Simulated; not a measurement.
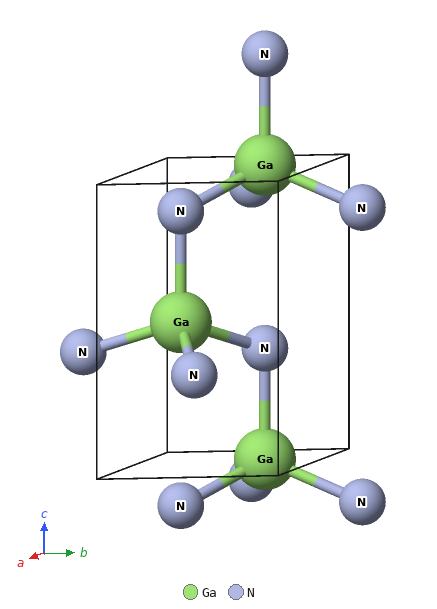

A ball-and-stick rendering, viewed slightly off an axis. Atoms at the boundary of the conventional unit cell (the box) are drawn once for each face, edge or corner they touch. Some neighbours outside the box are added. Cell: a = 3.173 Å, b = 3.173 Å, c = 5.170 Å, α = 90.00°, β = 90.00°, γ = 120.00°.

State composition, symmetry and coordination.

Composition: GaN. Space group P6_3mc (No. 186), lattice primitive hexagonal. The structure type is wurtzite. Counting shared atoms by their share gives 2 Ga, 2 N, or 4 atoms. Each Ga atom is coordinated by four N in a tetrahedral arrangement at about 1.9 Å. N bonds to four Ga in a tetrahedral arrangement at about 1.9 Å. The bonds build a three-dimensional framework.

Starting structure: a structure as deposited in the Crystallography Open Database. It was relaxed with DFT PBE, scalar-relativistic, plane waves, PAW under a constraint or pressure on the cell, so some stress remains.

At this level of theory the cell isn't at rest (compressed, at 8 GPa), so its distances can differ from those at equilibrium, the more so the softer the solid.

Time and hardware: the PBE cell relaxation behind this (4 atoms in its input) took 19 s of wall time on one thread of AMD EPYC 9R45 (Zen 5), with a peak memory of 0.45 GiB. Launch command: `dft run input.yaml --threads 1 --pin off --max-ram 3072MiB --backend cpu --events-out ev --progress --plain --runs-dir out`. The host was shared with other jobs. The program was a development build.
